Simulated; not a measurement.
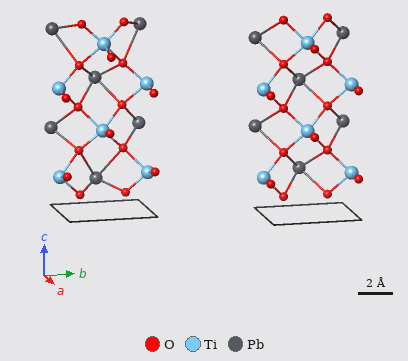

Two geometries of a slab of composition Ti2Pb2O7 (cut from the P4mm phase), drawn at one scale. One is the start of a relaxation, the other its converged end. Style: ball-and-stick. Shown: the cell of the calculation, outlined in the plane, without the vacuum, slightly off an axis.

All numbers below come from DFT PBE, scalar-relativistic, plane waves, PAW. Settings: plane-wave cutoff 420 eV; k-point mesh 6 × 5 × 1; occupations gaussian; smearing width 0.05 eV; no spin polarisation; dipole correction; atoms relaxed in a fixed cell; force threshold 0.02 eV/Å; at most 60 steps.

Question: Which of the two is the end point?

Answer: The left one is the relaxed one. The slab is the (1 1 0) face of TiPbO3. The largest moves relative to the structure's centre, 0.63 Å, are those of Pb atoms. By element the largest moves are Pb 0.63 Å, O 0.49 Å, Ti 0.20 Å. The cell stays as it was. Some distances before and after: O–Pb 2.870 → 2.257 Å, O–Pb 2.484 → 2.767 Å, O–Pb 2.484 → 2.268 Å, O–Ti 1.992 → 1.815 Å. Among the angles between lasting bonds that change: Pb–O–Pb 101.2° → 115.0°, Ti–O–Pb 99.7° → 113.2°, O–Pb–O 66.2° → 76.7°. Over 10 accepted moves (12 points after the start) the energy falls by 1.614 eV per cell of the calculation. Largest force component: 2.2 eV/Å at the start, 0.016 eV/Å at the end. The line search rejected the trial step at point 8 of the run, counted from 0. 1 step only repeated the SCF at the same geometry.

The PBE relaxation behind this (22 atoms in its input) took 8.3 min on 4 threads of Arm Neoverse V2, with a peak memory of 2.2 GiB. Launch command: `dft run input.yaml --threads 4 --pin off --max-ram 9216MiB --backend cpu --events-out ev --progress --plain --runs-dir out`. The host was shared, so the time is rough. The program was a development build.
